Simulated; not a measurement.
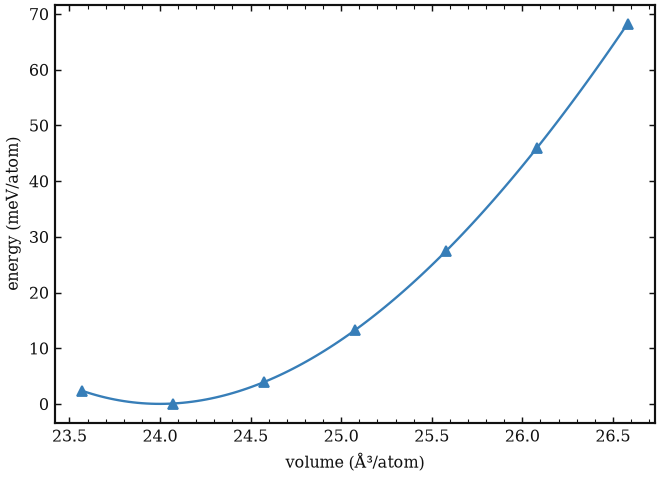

The figure shows the energy against volume for LaS, space group Fm-3m (No. 225).

The given structure:
```
CELL_PARAMETERS angstrom
0.00000 2.92700 2.92700
2.92700 0.00000 2.92700
2.92700 2.92700 0.00000
ATOMIC_POSITIONS crystal
La 0.00000 0.00000 0.00000
S 0.50000 0.50000 0.50000
```

Method: plane-wave DFT, no spin polarisation; energies at scaled volumes of the given cell, shape and fractions fixed, counted from the fit's minimum, third-order Birch-Murnaghan fit. Level: LDA.

| setting | value |
| --- | --- |
| k mesh | 8×8×8 |
| occupations | Fermi–Dirac |
| smearing width | 0.05 eV |
| potentials | built-in PAW |
| wave cutoff | 420 eV |
| density cutoff | 1680 eV |

From this curve and the settings, what does the calculation give for the pressure at the same points?

The pressure falls from 1.78 GPa at volume 23.57 Å³/atom to −7.71 GPa at 26.58 Å³/atom, and changes sign near 24.00 Å³/atom.

```json
{"volume (Å³/atom)": "23.57", "pressure (GPa)": "1.78"}
{"volume (Å³/atom)": "24.07", "pressure (GPa)": "-0.29"}
{"volume (Å³/atom)": "24.57", "pressure (GPa)": "-2.14"}
{"volume (Å³/atom)": "25.08", "pressure (GPa)": "-3.78"}
{"volume (Å³/atom)": "25.58", "pressure (GPa)": "-5.25"}
{"volume (Å³/atom)": "26.08", "pressure (GPa)": "-6.55"}
{"volume (Å³/atom)": "26.58", "pressure (GPa)": "-7.71"}
```

Run time: the LDA equation of state behind this (2 atoms in its input) took 5.9 s on 2 threads of Arm Neoverse V1. The host was shared with other jobs. The program was a development build.
